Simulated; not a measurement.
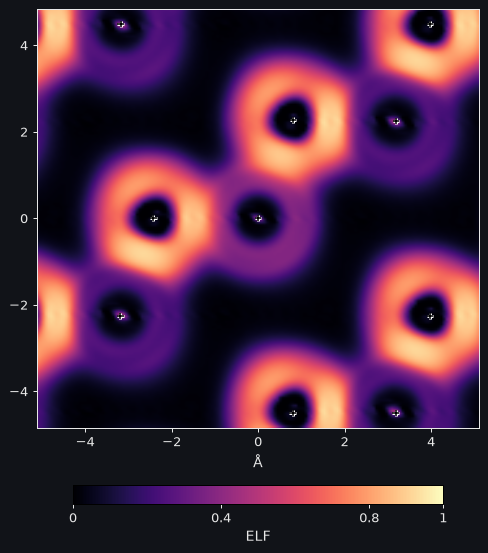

The electron localisation function on a plane through atoms (crosses mark nuclei in the plane).

Level of theory: DFT PBE, scalar-relativistic, plane waves, PAW.

Candidates:
A. Ga₁₆CuP₁₆ (cell with a defect), a = 9.54 Å, b = 9.54 Å, c = 9.54 Å, α = 109.47°, β = 109.47°, γ = 109.47°. Spin-polarised.
B. Ga₁₅GeP₁₆ (cell with a defect), a = 9.54 Å, b = 9.54 Å, c = 9.54 Å, α = 109.47°, β = 109.47°, γ = 109.47°. Spin-polarised.

Question: Which system is this?

Answer: Candidate B: Ga₁₅GeP₁₆ on the (11̄0) plane of the calculation cell, which holds Ge, Ga and P. Ga–P (2.38 Å): the ELF peaks at about 0.90 in the valence shell of P, 0.7 Å from its nucleus, and is about 0.75 at the midpoint. Ge–P (2.42 Å): the ELF peaks at about 0.90 in the valence shell of P, 0.9 Å from its nucleus, and is about 0.80 at the midpoint.

Run times: of two timed runs behind this (PBE relaxation; inputs of 32 to 33 atoms), the shorter took 97 s of wall time and the longer 2.7 min, on 4 threads of Arm Neoverse V1. The hosts were shared, so the times are rough. The program was a development build.
